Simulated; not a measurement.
Consider ZrIr.

The calculation's input:

```
crystal:
  lattice:
    - [3.348044991, 0.0, 0.0]
    - [0.0, 3.348044991, 0.0]
    - [0.0, 0.0, 3.348044991]
  atoms:
    - { symbol: Zr, position: [0.5, 0.5, 0.5] }
    - { symbol: Ir, position: [0.0, 0.0, 0.0] }
basis:
  ecutwfc: 420
kpoints:
  mp_grid: { grid: [12, 12, 12] }
hamiltonian:
  xc: pbesol
scf:
  occupations: { method: gaussian, width: 0.1 }
output:
  forces: true
  stress: true
  eigenvalues: true
  write_density: true
  write_potential: true
  elf: true
  volumetric_format: npy
```

Run with:

```sh
dft run input.yaml --threads 1 --pin off --max-ram 1331MiB --backend cpu --events-out ev --progress --plain --runs-dir out
```

Below, planes, directions and counts refer to the conventional cell (a = 3.35 Å, b = 3.35 Å, c = 3.35 Å, α = 90.00°, β = 90.00°, γ = 90.00°).

Space group Pm-3m; changed on purpose from its base cell (Pt replaced by Ir, lengths x 1.010, strained and moved within the space group); computed pressure about −13 GPa in this cell; computed without spin polarisation.

These are results of DFT PBEsol, scalar-relativistic, plane waves, PAW, not measurements.

Question: Predict the valence pseudo-density and electron localisation function between the atoms.

Answer: Zr–Ir (2.90 Å): the density is about 0.29 e/Å³ at the midpoint; the ELF is about 0.30 at the midpoint: no localised pair shows between them.

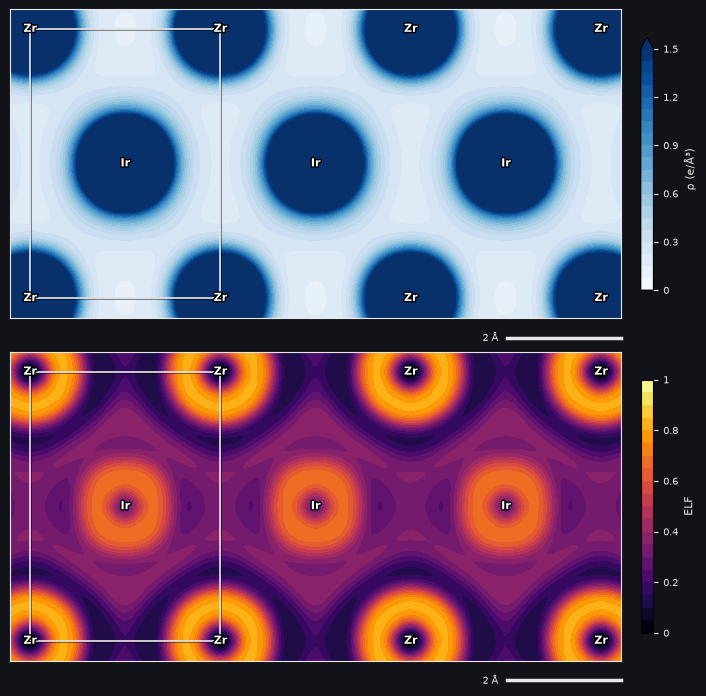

Computed valence pseudo-density and electron localisation function on the (101) plane of the conventional cell, in this order. 

Core electrons are frozen (PAW), and the valence fields are smoothed inside the atomic spheres.

Time and hardware: the PBEsol single point behind this (2 atoms in its input) took 9.1 s (wall time) on one thread (processor not recorded). The program was a development build.
